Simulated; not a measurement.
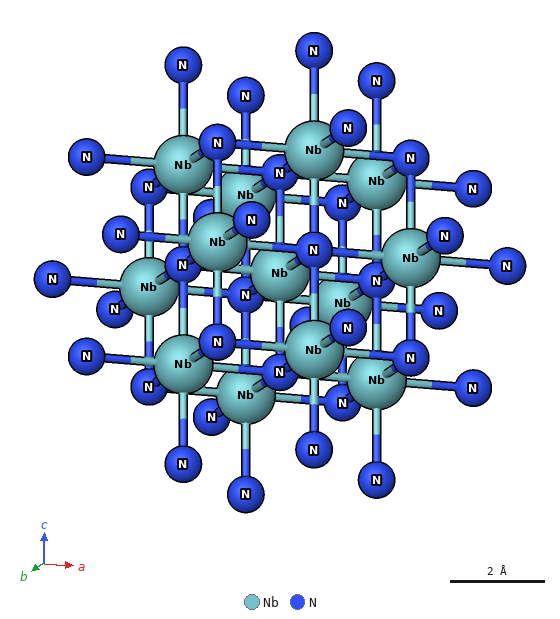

This is a crystal of NbN (set up in Fm-3m). The picture is a ball-and-stick view of the conventional cell (4 times the calculation's cell), seen from a free direction. Lengths and directions refer to the drawn axes.

Theory: DFT PBEsol, scalar-relativistic, plane waves, PAW. Set-up: plane-wave cutoff 420 eV; k-point mesh 16 × 16 × 16; occupations gaussian; smearing width 0.1 eV; no spin polarisation.

Change: All lengths are scaled by −1.0 % (volume −3.0 %), the atoms keeping their fractional coordinates. No relaxation follows.

Input
```yaml
crystal:
  lattice:
    - [0.0, 2.168123028, 2.168123028]
    - [2.168123028, 0.0, 2.168123028]
    - [2.168123028, 2.168123028, 0.0]
  atoms:
    - { symbol: Nb, position: [0.5, 0.5, 0.5] }
    - { symbol: "N", position: [0.0, 0.0, 0.0] }
basis:
  ecutwfc: 420
kpoints:
  mp_grid: { grid: [16, 16, 16] }
hamiltonian:
  xc: pbesol
scf:
  occupations: { method: gaussian, width: 0.1 }
output:
  forces: true
  stress: true
  eigenvalues: true
```

Command:
```bash
dft run input.yaml --threads 1 --pin off --max-ram 2560MiB --backend cpu --events-out ev --progress --plain --runs-dir out
```

**What does the calculation give for the changed structure?**

Near-neighbour distances before and after: N–Nb 2.190 → 2.168 Å. The space group stays Fm-3m (No. 225). Energy change: +10.3 meV per atom. The pressure goes from 0.0 to 10.8 GPa. All forces vanish by symmetry. Both are metals.

Wall time of the runs with 2 atoms in the input: PBEsol single point, 3.5 s; PBEsol cell relaxation, 14 s. They ran on one thread of Arm Neoverse V1. The times give a sense of scale, and aren't a controlled comparison. The hosts were shared, so the times are rough. The program was a development build.
